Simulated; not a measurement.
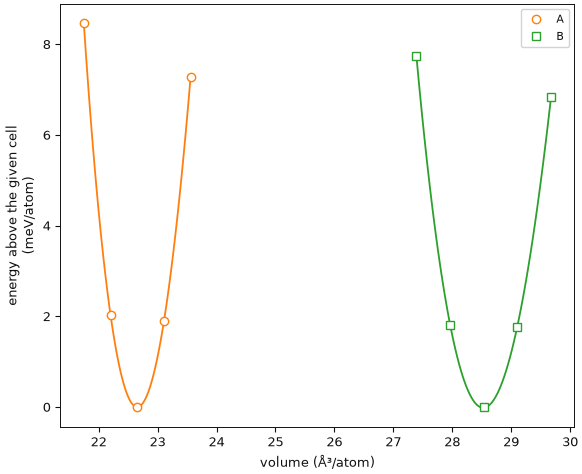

The figure compares two calculations of the energy against volume, each curve from its own zero. The first is for GaAs, space group F-43m (No. 216).

The cell holds 2 atoms.

Calculation: plane-wave density functional theory, PAW datasets, Gaussian smearing 0.05 eV: equation of state, the given cell scaled in volume with shape and atoms relaxed at each volume; third-order Birch-Murnaghan fit. Level: PBEsol, no spin polarisation.

```csv
setting,value
PAW set,soft_2
wave cutoff,420 eV
k mesh,10×10×10
symmetry use,detected
```

In the second, As is replaced by Sb on all its sites, which gives GaSb in the same structure.

**Which of A and B is the second calculation, and what did the change do?**

B. The equilibrium volume rises from 22.65 to 28.53 Å³/atom (+26 %) and the bulk modulus falls from 69.3 to 51.0 GPa (−26 %).

V0 and the bulk modulus come from third-order Birch–Murnaghan fits.

Cost: 10 of the runs behind this (PBEsol single point; inputs of 2 atoms) took 1.7 to 8.2 s of wall time each (median 1.9 s), on 4 threads (processor not recorded). The program was a development build.
